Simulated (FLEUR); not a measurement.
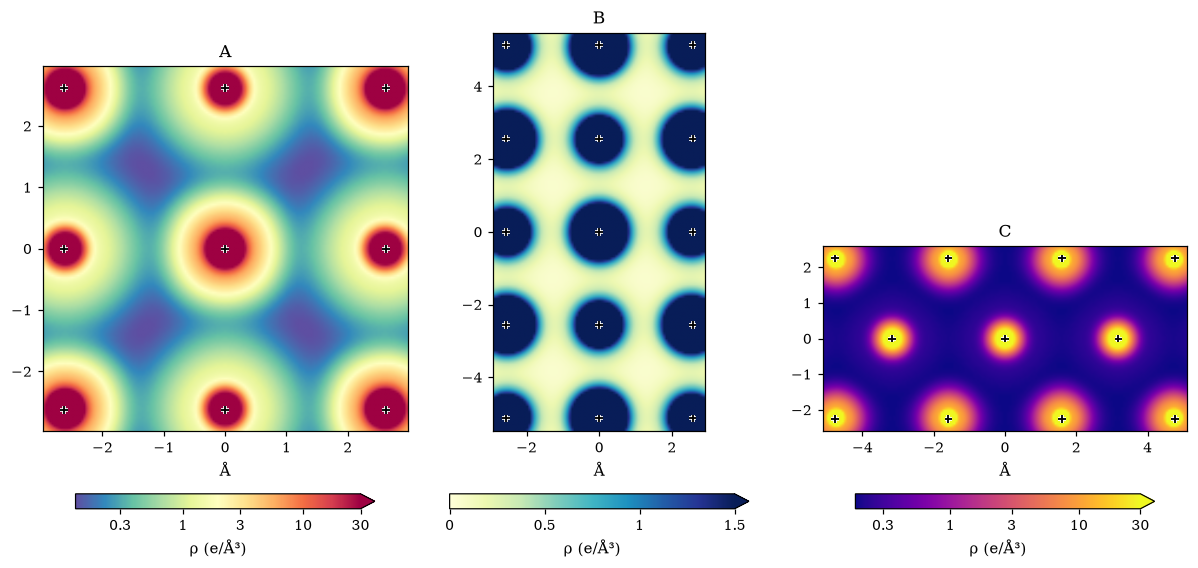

The electron density of 3 systems, each on a plane through atoms (crosses mark nuclei in the plane).

Level of theory: FLEUR MaX-R8.1 (later development tree), Kohn-Sham DFT of a periodic cell, PBE, all-electron.

System 1: TiAl, the (11̄0) plane of the conventional cell. Space group Pm-3m; a structure from a database of computed crystals, not necessarily the ambient phase.

System 2: SrO, the (001) plane of the conventional cell. Space group Fm-3m.

System 3: ZrS, the (001) plane of the conventional cell. Space group Fm-3m.

```
Zr S
1.0
     5.25000    0.00000    0.00000
     0.00000    5.25000    0.00000
     0.00000    0.00000    5.25000
Zr S
4 4
Direct
  0.00000 0.00000 0.00000
  0.50000 0.50000 0.00000
  0.50000 0.00000 0.50000
  0.00000 0.50000 0.50000
  0.50000 0.00000 0.00000
  0.00000 0.50000 0.00000
  0.00000 0.00000 0.50000
  0.50000 0.50000 0.50000
```

Q: Match each panel to its system.

A: Panel A is system 3, ZrS: the plane holds Zr and S. Zr–S (2.62 Å): ρ is about 0.33 e/Å³ halfway. Panel B is system 2, SrO: the plane holds Sr and O. Sr–O (2.57 Å): ρ is about 0.24 e/Å³ halfway. Panel C is system 1, TiAl: the plane holds Ti and Al. Ti–Al (2.75 Å): the density is about 0.2 e/Å³ at the midpoint.

Run times: 3 timed runs behind this (PBE single point; inputs of 2 atoms) took 35 to 54 s of wall time each, on one thread of Arm Neoverse V1. Launch command: `inpgen -f crystal.txt -profile fastHighL; fleur_MPI`. The hosts were shared with other jobs, which can slow a run.
